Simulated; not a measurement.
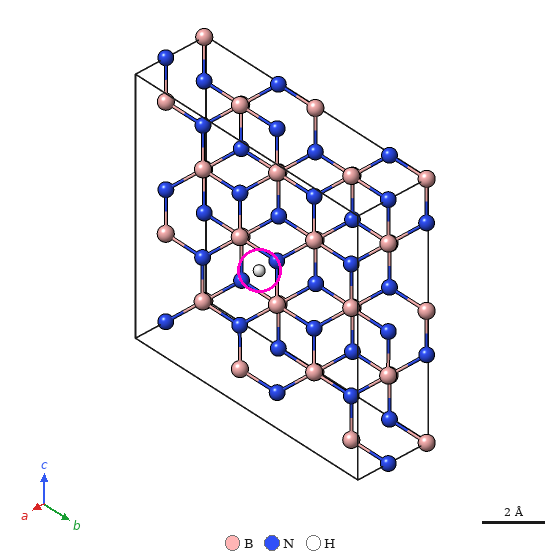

The crystal in a ball-and-stick representation, seen slightly off an axis. The wireframe shows the supercell. The host is BN, in a cell of 48 sites, and the cell is neutral. A ring marks the defect's site.

Where does the cell differ from the host, and how?

An interstitial hydrogen atom. It has no bonds drawn to it.

Setup: DFT PBE, scalar-relativistic, plane waves, PAW; a basis cut at 420 eV, Brillouin-zone sampling on a 2×2×2 mesh, Gaussian smearing of 0.01 eV, collinear spins.

Does a spin moment come with the defect?

Yes, a net moment of 1.0 μB per cell in this solution.

The atoms were relaxed in the host's cell with DFT PBE, scalar-relativistic, plane waves, PAW.

Run time: the PBE relaxation behind this (49 atoms in its input) took 33 s of wall time on 4 threads of Intel Xeon 6975P-C (Granite Rapids), with a peak memory of 2 GiB. The machine was shared, and the program was a development build.
